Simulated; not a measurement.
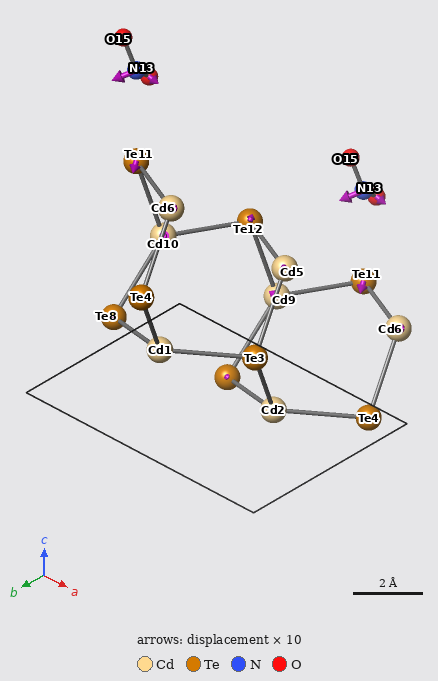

A constrained relaxation of a slab of composition Cd6Te6NO2 (cut from the F-43m phase). The starting structure is drawn; purple arrows show the displacements, 10 times their true length.

Style: ball-and-stick. Shown: the cell of the calculation, outlined in the plane, without the vacuum, from a free direction.

Case: 1 NO2 a cell, donor, over a top Te site. The slab is the (1 1 0) face of CdTe with NO2 on it. 4 atoms are held fixed.

These are results of DFT PBE+D3(BJ), scalar-relativistic, plane waves, PAW, not measurements. Settings: plane-wave cutoff 420 eV; k-point mesh 2 × 3 × 1; occupations gaussian; smearing width 0.05 eV; collinear spin; dipole correction; atoms relaxed in a fixed cell; force threshold 0.04 eV/Å; at most 100 steps.

Question: Atoms of which element are displaced furthest, and by how much?

Answer: Nitrogen: up to 0.080 Å, against 0.040 Å for tellurium.

Question: Describe the change and its energy.

Answer: The N atom moves most: 0.080 Å at 77° to the normal (−c side). By element the largest moves are N 0.080 Å, Te 0.040 Å, O 0.038 Å, Cd 0.032 Å. The cell doesn't change. Some distances before and after: N–O 1.196 → 1.207 Å, Cd–Te 2.877 → 2.869 Å, Cd–Te 2.801 → 2.795 Å, Cd–Te 2.832 → 2.836 Å. Over 2 accepted moves (4 points after the start) the energy falls by 14.8 meV per cell of the calculation. Largest force component left free by the constraints: 0.84 eV/Å at the start, 0.021 eV/Å at the end. The line search rejected the trial steps at points 1, 3 of the run, counted from 0.

Limits of the set-up: the periodic images lie only 6.5 Å apart, so the values are limited by the cell's size.

Run time: the PBE+D3(BJ) relaxation behind this (15 atoms in its input) took 86 s of wall time on 4 threads of AMD EPYC 9R45 (Zen 5), with a peak memory of 4.2 GiB. Command: `dft run input.yaml --threads 4 --pin off --max-ram 10240MiB --backend cpu --events-out ev --progress --plain --runs-dir out`. The host was shared, and the program was a development build.
